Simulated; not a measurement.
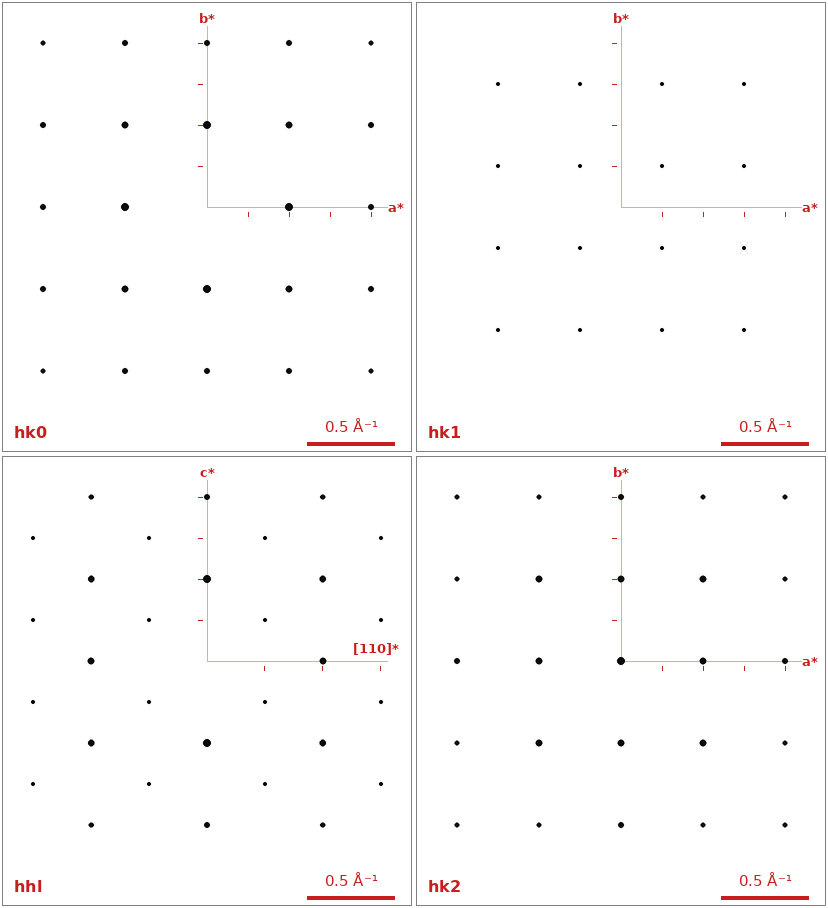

Four undistorted layers of reciprocal space, calculated for a single crystal (X-rays, kinematic |F|², B = 0.5 Å²). Tick marks count the reciprocal lattice steps of the conventional cell along each axis.

The compound is MgO. Structure: the input geometry of an electronic-structure calculation (not necessarily at equilibrium).

### Read the reciprocal cell and give the direct cell.

a* = 0.237, b* = 0.237, c* = 0.237 Å⁻¹; the cell is cubic with a = 4.21 Å.

### List the systematic absences.

Reflections are present only under these conditions. hkl: h + k = 2n, h + l = 2n; hk0: h = 2n, k = 2n; hhl: h + l = 2n; h00: h = 2n. The lattice is face-centred (F).

### Which space groups fit?

The intensities have Laue symmetry m-3m (the hk0 layer shows 4mm, hk1 shows 4mm). With these conditions the candidates are F432 (No. 209), F-43m (No. 216), Fm-3m (No. 225). Diffraction geometry alone does not choose among them; the structure has Fm-3m.

Cost: the calculation behind this (2 atoms in its input) took 0.43 s of wall time on 2 threads (processor not recorded). Command: `dft run input.yaml --threads 2 --pin off --max-ram 5120MiB --backend cpu --events-out ev --progress --plain --runs-dir out`. The program was a development build.
